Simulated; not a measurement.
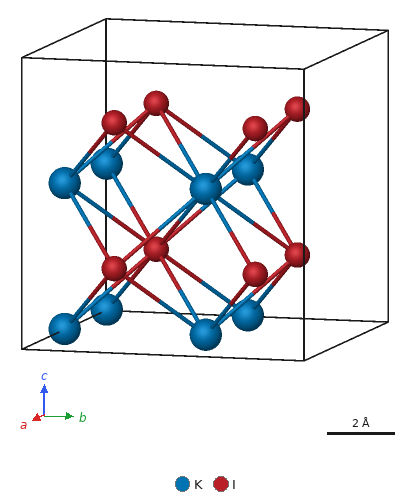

Starting frame of a dynamics run of a 16-atom cell of KI (set up in Pm-3m). Style: ball-and-stick. Shown: the simulation cell, slightly off an axis. Bonds to atoms that aren't drawn are left out.

Level of theory: DFT PBE, scalar-relativistic, plane waves, PAW.

The input:
```yaml
crystal:
  lattice:
    - [0.0, 0.0, -8.8594339673]
    - [0.0, -8.8594339673, 0.0]
    - [-8.8594339673, 0.0, 0.0]
  atoms:
    - { symbol: K, position: [0.5, 0.5, 0.5] }
    - { symbol: K, position: [0.0, 0.5, 0.5] }
    - { symbol: K, position: [0.5, 0.0, 0.5] }
    - { symbol: K, position: [0.0, 0.0, 0.5] }
    - { symbol: K, position: [0.5, 0.5, 0.0] }
    - { symbol: K, position: [0.0, 0.5, 0.0] }
    - { symbol: K, position: [0.5, 0.0, 0.0] }
    - { symbol: K, position: [0.0, 0.0, 0.0] }
    - { symbol: I, position: [0.25, 0.25, 0.25] }
    - { symbol: I, position: [0.75, 0.25, 0.25] }
    - { symbol: I, position: [0.25, 0.75, 0.25] }
    - { symbol: I, position: [0.75, 0.75, 0.25] }
    - { symbol: I, position: [0.25, 0.25, 0.75] }
    - { symbol: I, position: [0.75, 0.25, 0.75] }
    - { symbol: I, position: [0.25, 0.75, 0.75] }
    - { symbol: I, position: [0.75, 0.75, 0.75] }
basis:
  ecutwfc: 420
kpoints:
  mp_grid: { grid: [1, 1, 1], shift: [0.0, 0.0, 0.0] }
hamiltonian:
  xc: pbe
scf:
  occupations: { method: fermi_dirac, width: 0.2241 }
  lower_state_search: "off"
  convergence: { dr2_threshold: 1.0e-07 }
output:
  forces: true
  stress: true
md:
  timestep: 3.0
  n_steps: 73
  ensemble: npt_langevin
  temperature: 2600.0
  initial_velocities: maxwell_boltzmann
  seed: 81341
  friction: 0.005
  pressure: 10.0
```

Run as
```bash
dft run input.yaml --threads 4 --pin off --max-ram 5120MiB --backend cpu --events-out ev --progress --plain --runs-dir out
```

Q: Predict how the run goes.

A: Over the second half the temperature averages 2316 K (spread ±371 K). The potential energy still changes at the end, so equilibrium isn't shown. The potential energy in the second half lies on average 520 meV per atom above the first frame. The mean pressure there is 13.4 GPa. The volume ends −30.8 % from the start. Root-mean-square distances from the starting positions over the second half, with the common drift of all atoms taken out: I 0.73 Å, K 0.73 Å. Against the typical shortest distance between atoms in the first frame, about 3.8 Å these are large excursions, but over 219 fs one can't yet tell strong vibration from the start of diffusion. The conserved quantity stays between −0.37 and 0.056 meV per atom of its start. A straight-line fit has a slope that amounts to −0.075 meV per atom over 219 fs (under 0.1 % of the mean kinetic energy), and the ripple about it is 0.2 % of the kinetic energy's fluctuation. With a drift under 2 % and a ripple under 7 %, the integration is accurate.

Along the run (each row but the first and the last is the mean over the interval that it begins):

```json
{"time (fs)": "0.0", "potential energy (meV/atom)": "0.0", "T (K)": "2438", "p (GPa)": "1.5"}
{"time (fs)": "21.0", "potential energy (meV/atom)": "26.0", "T (K)": "2720", "p (GPa)": "2.3"}
{"time (fs)": "42.0", "potential energy (meV/atom)": "86.5", "T (K)": "1953", "p (GPa)": "3.4"}
{"time (fs)": "63.0", "potential energy (meV/atom)": "179.0", "T (K)": "1892", "p (GPa)": "5.4"}
{"time (fs)": "84.0", "potential energy (meV/atom)": "258.7", "T (K)": "1660", "p (GPa)": "7.4"}
{"time (fs)": "105.0", "potential energy (meV/atom)": "325.1", "T (K)": "1824", "p (GPa)": "9.1"}
{"time (fs)": "126.0", "potential energy (meV/atom)": "410.5", "T (K)": "1920", "p (GPa)": "10.9"}
{"time (fs)": "147.0", "potential energy (meV/atom)": "475.0", "T (K)": "2559", "p (GPa)": "12.7"}
{"time (fs)": "168.0", "potential energy (meV/atom)": "565.9", "T (K)": "2662", "p (GPa)": "14.6"}
{"time (fs)": "189.0", "potential energy (meV/atom)": "668.7", "T (K)": "2244", "p (GPa)": "16.3"}
{"time (fs)": "210.0", "potential energy (meV/atom)": "688.1", "T (K)": "2570", "p (GPa)": "17.0"}
```

The paths of the atoms:

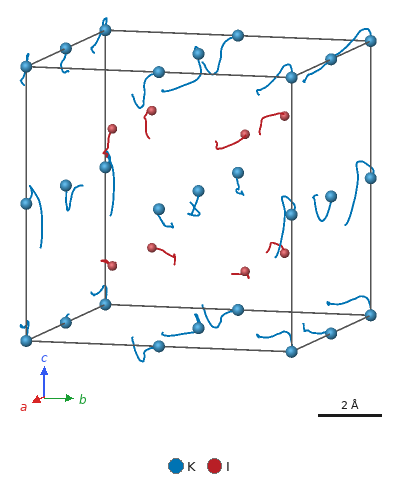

Cost: 3.3 min on 4 threads of Arm Neoverse N1 (shared host), peak memory 0.75 GiB.
